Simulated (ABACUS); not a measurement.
Geometry relaxation of PbS (part 2 of 3)

The same run, continued: PbS (4 atoms in the cell); Kohn-Sham DFT of a periodic cell, r2SCAN, SG15 ONCV 1.2 PBE, no spin polarisation (ABACUS 3.10.1); cutoff 993.22 eV, 4×4×4 k-mesh, fermi-dirac of 0.05 eV. The structure derives from a Materials Project entry.

Log, continued:
```
------------------------------------------------------------------------------------------
                       Pb1         0.0000000000        -0.1348694947         0.0000000000
                       Pb2         0.0000000000         0.1348694947         0.0000000000
                        S1         0.0000000000         0.0729999331         0.0000000000
                        S2         0.0000000000        -0.0729999331         0.0000000000
------------------------------------------------------------------------------------------

----------------------------------------------------------------
 TOTAL-STRESS (KBAR)
----------------------------------------------------------------
        -8.8473029035         0.0000000000         0.0000000000
        -0.0000000000       -10.7197424853         0.0000000000
         0.0000000000         0.0000000000        -9.5080849766
----------------------------------------------------------------
 TOTAL-PRESSURE: -9.691710 KBAR

 Largest gradient in force is 0.134869 eV/A.
 Threshold is 0.020000 eV/A.

 Largest gradient in stress is 10.719742 kbar.
 Threshold is 1.000000 kbar.

 Relaxation is not converged yet!
DIRECT COORDINATES
    atom                   x                   y                   z     mag                  vx                  vy                  vz
taud_Pb1            0.1311261228        0.8688738772        0.2500000000  0.0000        0.0000000000        0.0000000000        0.0000000000
taud_Pb2            0.8688738772        0.1311261228        0.7500000000  0.0000        0.0000000000        0.0000000000        0.0000000000
taud_S1            0.3544924816        0.6455075184        0.2500000000  0.0000        0.0000000000        0.0000000000        0.0000000000
taud_S2            0.6455075184        0.3544924816        0.7500000000  0.0000        0.0000000000        0.0000000000        0.0000000000

                          Volume (Bohr^3) = 702.466700
                             Volume (A^3) = 104.094701

 Lattice vectors: (Cartesian coordinate: in unit of a_0)
            +2.064640           -5.937855           +0.000000
            +2.064640           +5.937855           +0.000000
            +0.000000           +0.000000           +4.245464
 Reciprocal vectors: (Cartesian coordinate: in unit of 2 pi/a_0)
            +0.242173           -0.084205           +0.000000
            +0.242173           +0.084205           -0.000000
            -0.000000           -0.000000           +0.235546

 -------------------------------------------
 STEP OF RELAXATION : 2
 -------------------------------------------

[... set-up of the moved cell ...]

 PW ALGORITHM --------------- ION=   2  ELEC=   1--------------------------------
 Notice: Threshold on eigenvalues was too large.
 hsover_error=0.400000 > DRHO=0.003286
 Origin diag ethr = 0.010000
 New diag ethr = 0.000008

 Density error is 0.000527962190
                          Error Threshold = 0.000008215255
----------------------------------------------------------
     Energy           Rydberg                 eV
----------------------------------------------------------
 E_KohnSham     -265.6010631777      -3613.6878540752
 E_Harris       -265.3841203772      -3610.7361958474
 E_Fermi        0.6541345632         8.8999573184
----------------------------------------------------------

[... 4 further cycles ...]
 PW ALGORITHM --------------- ION=   2  ELEC=   6--------------------------------

 Density error is 0.000000004784
                          Error Threshold = 0.000000000904
----------------------------------------------------------
     Energy           Rydberg                 eV
----------------------------------------------------------
 E_KohnSham     -265.6019192111      -3613.6995010071
 E_KS(sigma->0) -265.6019192104      -3613.6995009966
 E_Harris       -265.6022037040      -3613.7033717317
 E_band         -6.8855360026        -93.6825234193
 E_one_elec     -60.5128257977       -823.3192329298
 E_Hartree      51.3894773581        699.1897093126
 E_xc           -35.8819678772       -488.1992185825
 E_Ewald        -220.5966028929      -3001.3707587863
 E_entropy(-TS) -0.0000000016        -0.0000000211
 E_descf        0.0000000000         0.0000000000
 E_exx          0.0000000000         0.0000000000
 E_Fermi        0.6552943491         8.9157370143
----------------------------------------------------------

 charge density convergence is achieved
 final etot is -3613.69950100713 eV
 EFERMI = 8.91573701434 eV

 STATE ENERGY(eV) AND OCCUPATIONS    NSPIN == 1
[... levels at 6 further k points ...]

------------------------------------------------------------------------------------------
 TOTAL-FORCE (eV/Angstrom)
------------------------------------------------------------------------------------------
                       Pb1         0.0000000000         0.1004841275         0.0000000000
                       Pb2         0.0000000000        -0.1004841275         0.0000000000
                        S1         0.0000000000        -0.0790927720         0.0000000000
                        S2         0.0000000000         0.0790927720         0.0000000000
------------------------------------------------------------------------------------------

----------------------------------------------------------------
 TOTAL-STRESS (KBAR)
----------------------------------------------------------------
         5.4521459333         0.0000000000         0.0000000000
        -0.0000000000         7.8396771823         0.0000000000
         0.0000000000         0.0000000000         4.5671691474
----------------------------------------------------------------
 TOTAL-PRESSURE: 5.952997 KBAR

 Largest gradient in force is 0.100484 eV/A.
 Threshold is 0.020000 eV/A.

 Largest gradient in stress is 7.839677 kbar.
 Threshold is 1.000000 kbar.

 Relaxation is not converged yet!
DIRECT COORDINATES
    atom                   x                   y                   z     mag                  vx                  vy                  vz
taud_Pb1            0.1309127120        0.8690872880        0.2500000000  0.0000        0.0000000000        0.0000000000        0.0000000000
taud_Pb2            0.8690872880        0.1309127120        0.7500000000  0.0000        0.0000000000        0.0000000000        0.0000000000
taud_S1            0.3546079931        0.6453920069        0.2500000000  0.0000        0.0000000000        0.0000000000        0.0000000000
taud_S2            0.6453920069        0.3546079931        0.7500000000  0.0000        0.0000000000        0.0000000000        0.0000000000

                          Volume (Bohr^3) = 708.925907
                             Volume (A^3) = 105.051855

 Lattice vectors: (Cartesian coordinate: in unit of a_0)
            +2.070395           -5.957940           +0.000000
            +2.070395           +5.957940           +0.000000
            +0.000000           +0.000000           +4.258189
 Reciprocal vectors: (Cartesian coordinate: in unit of 2 pi/a_0)
            +0.241500           -0.083922           +0.000000
            +0.241500           +0.083922           -0.000000
            -0.000000           -0.000000           +0.234842

 -------------------------------------------
 STEP OF RELAXATION : 3
 -------------------------------------------

[... set-up of the moved cell ...]

 PW ALGORITHM --------------- ION=   3  ELEC=   1--------------------------------
 Notice: Threshold on eigenvalues was too large.
 hsover_error=0.400000 > DRHO=0.001280
 Origin diag ethr = 0.010000
 New diag ethr = 0.000003

 Density error is 0.000628480535
                          Error Threshold = 0.000003200461
----------------------------------------------------------
     Energy           Rydberg                 eV
----------------------------------------------------------
 E_KohnSham     -265.6017877440      -3613.6977123055
 E_Harris       -265.7572143094      -3615.8123992149
 E_Fermi        0.6460539052         8.7900143256
----------------------------------------------------------

[... 4 further cycles ...]
 PW ALGORITHM --------------- ION=   3  ELEC=   6--------------------------------

 Density error is 0.000000005000
                          Error Threshold = 0.000000000110
----------------------------------------------------------
     Energy           Rydberg                 eV
----------------------------------------------------------
 E_KohnSham     -265.6020771537      -3613.7016499260
 E_KS(sigma->0) -265.6020771529      -3613.7016499153
 E_Harris       -265.6021456054      -3613.7025812588
 E_band         -7.2334474221        -98.4161011240
 E_one_elec     -61.4042594976       -835.4478106379
 E_Hartree      51.6473705838        702.6985266573
 E_xc           -35.8615339661       -487.9212009593
 E_Ewald        -219.9836542723      -2993.0311649647
 E_entropy(-TS) -0.0000000016        -0.0000000215
 E_descf        0.0000000000         0.0000000000
 E_exx          0.0000000000         0.0000000000
 E_Fermi        0.6453433507         8.7803467355
----------------------------------------------------------

 charge density convergence is achieved
 final etot is -3613.70164992603 eV
 EFERMI = 8.78034673548 eV

 STATE ENERGY(eV) AND OCCUPATIONS    NSPIN == 1
 1/6 kpoint (Cartesian) = 0.00000 0.00000 0.00000 (7577 pws)
       1      -8.101457       0.031250
       2      -7.920954       0.031250
       3      -7.906635       0.031250
       4      -7.899222       0.031250
       5      -7.866752       0.031250
       6      -7.851792       0.031250
       7      -7.841168       0.031250
       8      -7.840085       0.031250
       9      -7.820438       0.031250
      10      -7.772467       0.031250
      11      -5.529487       0.031250
      12      -3.546517       0.031250
      13       0.806605       0.031250
      14       1.912828       0.031250
      15       3.825714       0.031250
      16       5.109375       0.031250
      17       5.677700       0.031250
      18       6.448034       0.031250
      19       6.619394       0.031250
      20       7.627285       0.031250
      21      13.287227       0.000000
      22      13.327537       0.000000
      23      13.450476       0.000000
      24      14.122873       0.000000

 2/6 kpoint (Cartesian) = 0.06037 -0.02098 0.00000 (7574 pws)
       1      -8.048900       0.125000
       2      -7.915478       0.125000
       3      -7.902971       0.125000
       4      -7.874710       0.125000
       5      -7.874505       0.125000
       6      -7.865912       0.125000
       7      -7.852686       0.125000
       8      -7.845234       0.125000
       9      -7.826628       0.125000
      10      -7.779483       0.125000
      11      -5.121952       0.125000
      12      -3.619969       0.125000
      13       0.112461       0.125000
      14       0.987677       0.125000
      15       4.485457       0.125000
      16       5.692288       0.125000
      17       6.217829       0.125000
      18       6.935178       0.125000
      19       7.268519       0.125000
      20       7.620844       0.125000
      21      10.858265       0.000000
      22      12.091052       0.000000
      23      12.203875       0.000000
      24      12.794696       0.000000

 3/6 kpoint (Cartesian) = 0.12075 -0.04196 0.00000 (7570 pws)
       1      -7.961826       0.062500
       2      -7.957605       0.062500
       3      -7.905126       0.062500
       4      -7.898679       0.062500
       5      -7.873060       0.062500
       6      -7.859857       0.062500
       7      -7.853755       0.062500
       8      -7.826834       0.062500
       9      -7.825972       0.062500
      10      -7.789260       0.062500
      11      -4.258032       0.062500
      12      -4.105277       0.062500
      13      -0.521481       0.062500
      14       0.208912       0.062500
      15       6.011033       0.062500
      16       6.078898       0.062500
      17       6.811250       0.062500
      18       6.988260       0.062500
      19       7.704698       0.062500
      20       7.779103       0.062500
      21      10.243811       0.000000
      22      10.279802       0.000000
      23      10.604555       0.000000
      24      11.405782       0.000000

 4/6 kpoint (Cartesian) = 0.12075 0.00000 0.00000 (7529 pws)
       1      -7.962505       0.062500
       2      -7.956609       0.062500
       3      -7.912276       0.062500
       4      -7.886801       0.062500
       5      -7.871711       0.062500
       6      -7.859314       0.062500
       7      -7.854399       0.062500
       8      -7.845680       0.062500
       9      -7.814265       0.062500
      10      -7.788417       0.062500
      11      -4.260739       0.062500
      12      -4.101282       0.062500
      13      -0.562275       0.062500
      14       0.267618       0.062500
      15       5.413754       0.062500
      16       6.796844       0.062500
      17       6.884662       0.062500
      18       7.005868       0.062500
      19       7.665120       0.062500
      20       7.767058       0.062500
      21       9.979448       0.000000
      22      10.200794       0.000000
      23      10.564632       0.000000
      24      11.358008       0.000000

 5/6 kpoint (Cartesian) = 0.18112 -0.02098 0.00000 (7558 pws)
       1      -8.040632       0.125000
       2      -7.914385       0.125000
       3      -7.890409       0.125000
       4      -7.881454       0.125000
       5      -7.871874       0.125000
       6      -7.866114       0.125000
       7      -7.851947       0.125000
       8      -7.847419       0.125000
       9      -7.810216       0.125000
      10      -7.800998       0.125000
      11      -4.970990       0.125000
      12      -3.833141       0.125000
      13      -0.390820       0.125000
      14       1.323562       0.125000
      15       5.738768       0.125000
      16       5.896498       0.125000
      17       6.059973       0.125000
      18       6.714602       0.125000
      19       7.257638       0.125000
      20       7.538421       0.125000
      21      10.265810       0.000000
      22      11.405156       0.000000
      23      11.507114       0.000000
      24      12.381007       0.000000

 6/6 kpoint (Cartesian) = 0.00000 0.04196 0.00000 (7559 pws)
       1      -8.094484       0.062500
       2      -7.921236       0.062500
       3      -7.889058       0.062500
       4      -7.884537       0.062500
       5      -7.877373       0.062500
       6      -7.858321       0.062500
       7      -7.856507       0.062500
       8      -7.834628       0.062500
       9      -7.803100       0.062500
      10      -7.791152       0.062500
      11      -5.422965       0.062500
      12      -3.750717       0.062500
      13       0.416240       0.062500
      14       2.103140       0.062500
      15       4.752572       0.062500
      16       5.245609       0.062500
      17       5.497438       0.062500
      18       6.451638       0.062500
      19       6.643800       0.062500
      20       7.670703       0.062500
      21      11.401833       0.000000
      22      13.194396       0.000000
      23      13.278884       0.000000
      24      13.552283       0.000000

------------------------------------------------------------------------------------------
 TOTAL-FORCE (eV/Angstrom)
------------------------------------------------------------------------------------------
                       Pb1         0.0000000000        -0.0037884847         0.0000000000
                       Pb2         0.0000000000         0.0037884847         0.0000000000
                        S1         0.0000000000        -0.0154942716         0.0000000000
                        S2         0.0000000000         0.0154942716         0.0000000000
------------------------------------------------------------------------------------------

----------------------------------------------------------------
 TOTAL-STRESS (KBAR)
----------------------------------------------------------------
        -0.0771492851         0.0000000000         0.0000000000
         0.0000000000         0.5611845161         0.0000000000
         0.0000000000        -0.0000000000        -0.8837968783
----------------------------------------------------------------
 TOTAL-PRESSURE: -0.133254 KBAR

 Largest gradient in force is 0.015494 eV/A.
 Threshold is 0.020000 eV/A.

 Largest gradient in stress is 0.883797 kbar.
 Threshold is 1.000000 kbar.

 Relaxation is converged!

 --------------------------------------------
 !FINAL_ETOT_IS -3613.7016499260303135 eV
 --------------------------------------------
```

Trajectory as extended XYZ (Å, eV, eV/Å), 3 frames, from step=0 to step=2:
```
4
Lattice="2.0800 -5.9913 0.0000 2.0800 5.9913 0.0000 0.0000 0.0000 4.2793" Properties=species:S:1:pos:R:3:forces:R:3 step=0 energy=-3613.69594 pressure_GPa=-0.97
Pb    2.0800    4.4268    1.0698    0.0000  -0.1349   0.0000
Pb    2.0800   -4.4268    3.2095    0.0000   0.1349   0.0000
S     2.0800    1.7399    1.0698    0.0000   0.0730   0.0000
S     2.0800   -1.7399    3.2095    0.0000  -0.0730   0.0000
4
Lattice="2.0646 -5.9379 0.0000 2.0646 5.9379 0.0000 0.0000 0.0000 4.2455" Properties=species:S:1:pos:R:3:forces:R:3 step=1 energy=-3613.69950 pressure_GPa=0.60
Pb    2.0646    4.3806    1.0614    0.0000   0.1005   0.0000
Pb    2.0646   -4.3806    3.1841    0.0000  -0.1005   0.0000
S     2.0646    1.7280    1.0614    0.0000  -0.0791   0.0000
S     2.0646   -1.7280    3.1841    0.0000   0.0791   0.0000
4
Lattice="2.0704 -5.9579 0.0000 2.0704 5.9579 0.0000 0.0000 0.0000 4.2582" Properties=species:S:1:pos:R:3:forces:R:3 step=2 energy=-3613.70165 pressure_GPa=-0.01
Pb    2.0704    4.3980    1.0645    0.0000  -0.0038   0.0000
Pb    2.0704   -4.3980    3.1936    0.0000   0.0038   0.0000
S     2.0704    1.7325    1.0645    0.0000  -0.0155   0.0000
S     2.0704   -1.7325    3.1936    0.0000   0.0155   0.0000
```

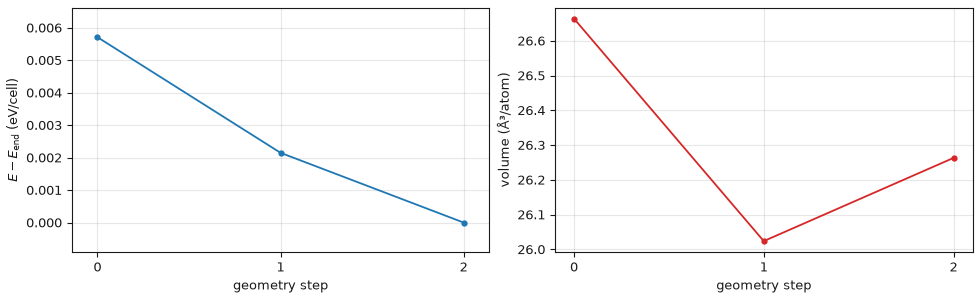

Progress of the relaxation, step by step (steps are counted from 0).

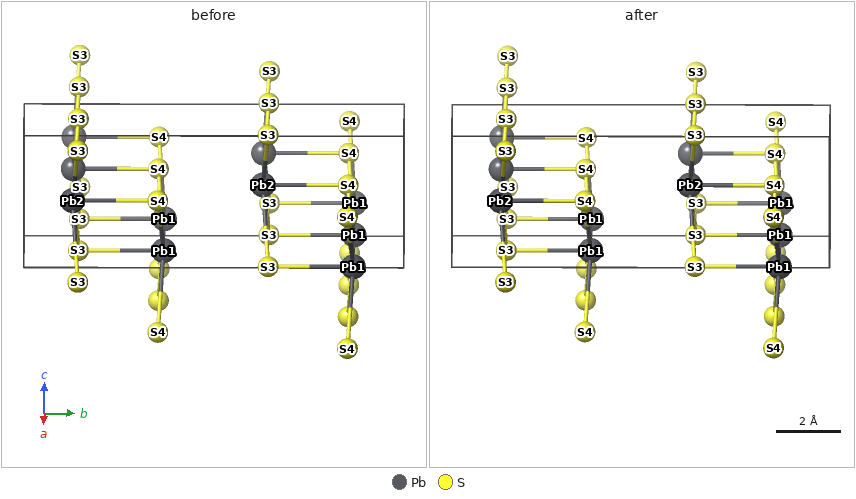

Before (left) and after (right) the relaxation, at one scale (ball-and-stick view of the cell 2 times as large as that of the calculation, set on its symmetry axes, repeated 2 × 1 × 1, with bonded neighbours outside it, seen at an oblique angle). The largest moves relative to the cell, 0.004 Å, are those of Pb1 and Pb2. Largest moves by element: Pb 0.004 Å, S 0.002 Å. Cell: a 4.160 → 4.141 Å (−0.5 %), b 11.983 → 11.916 Å (−0.6 %), c 4.279 → 4.258 Å (−0.5 %). Volume −1.5 %. Distances before and after: Pb1–S3 2.687 → 2.666 Å, Pb1–S4 2.989 → 2.975 Å. The space group stays Cmcm (No. 63). The energy falls by 5.7 meV per cell of the calculation in 2 geometry steps. Largest force component: 0.13 eV/Å at the start, 0.015 eV/Å at the end. The pressure goes from −0.97 to −0.01 GPa. (Atoms are counted from 1 in the order of the input.)

This output came from the following input.

The input:
```
INPUT_PARAMETERS
suffix              PbS
calculation         cell-relax
basis_type          pw
pseudo_dir          ./
symmetry            1
dft_functional      MGGA_X_R2SCAN+MGGA_C_R2SCAN
ecutwfc             73
pseudo_rcut         10
nspin               1
nbands              24
ks_solver           dav
smearing_method     fd
smearing_sigma      0.00367493
scf_thr             1e-08
scf_nmax            100
mixing_type         broyden
mixing_beta         0.7
cal_force           1
cal_stress          1
mixing_tau          1
relax_nmax          60
force_thr_ev        0.02
relax_method        cg
out_stru            1
stress_thr          1
kpar                4
```

The command was `OMP_NUM_THREADS=1 mpirun -np 4 abacus > log`.
